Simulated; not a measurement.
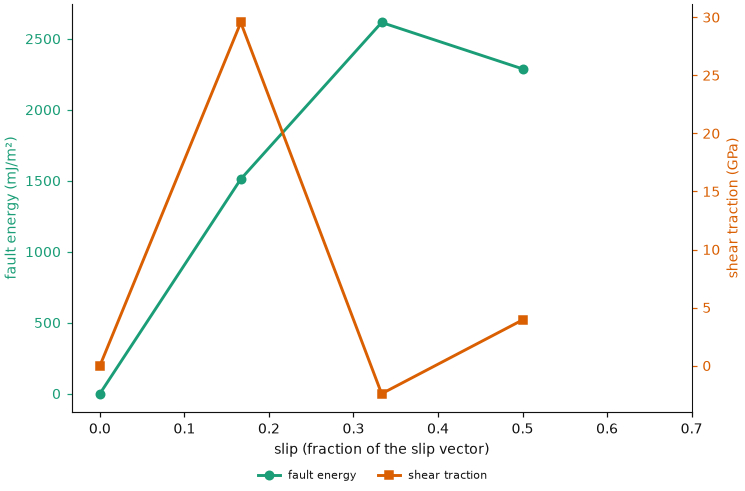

The figure shows the fault energy and shear traction against slip for VP₂, space group C2/m (No. 12).

The given structure:
```xyz
12
Lattice="0.0000 3.1066 0.0000 -4.2280 1.5533 -0.0059 1.4440 0.0000 12.5243" Properties=species:S:1:pos:R:3 pbc="T T T"
V    -1.2450    3.1066    3.3296
V    -0.5230    1.5533    9.5918
V    -2.5006    3.1066    0.8488
V    -1.7786    1.5533    7.1110
P    -0.4986    1.5533    5.0349
P     0.2234    3.1066   11.2970
P    -1.8030    1.5533   11.6679
P    -2.5250    3.1066    5.4057
P    -0.6772    1.5533    1.4709
P     0.0448    3.1066    7.7331
P    -3.0684    1.5533    2.7076
P    -2.3463    3.1066    8.9697
```

Computed with an electronic-structure code: rigid slide of a crystal across a plane by tilting cell vector c, one fault a cell, unrelaxed, by plane-wave density functional theory with PAW datasets, free energies less that of the undisturbed cell; scalar-relativistic. Level: PBE, no spin polarisation.

wave cutoff 420 eV; k mesh 16×11×4; occupations Gaussian; smearing width 0.15 eV; k shift (0, 0, 0) (mesh steps); start relaxed; height of the cut 0 (fraction of cell vector c); slip vector (0, 1) (multiples of cell vectors a and b).

The point at slip 0.6667 is left out of the plot. What does the calculation give there?

```
slip (fraction of the slip vector)  fault energy (mJ/m²)  shear traction (GPa)
                            0.6667                3071.4                  4.07
```

Time and hardware: 5 of the runs behind this (PBE single point; inputs of 12 atoms) took 85 s to 1.8 min of wall time each (median 1.7 min), on 2 threads of Intel Xeon at 2.6 GHz (Ice Lake). Launch command: `dft run input.yaml --threads 2 --pin off --max-ram 5120MiB --backend cpu --events-out ev --progress --plain --runs-dir out`. The hosts were shared, so the times are rough. The program was a development build.
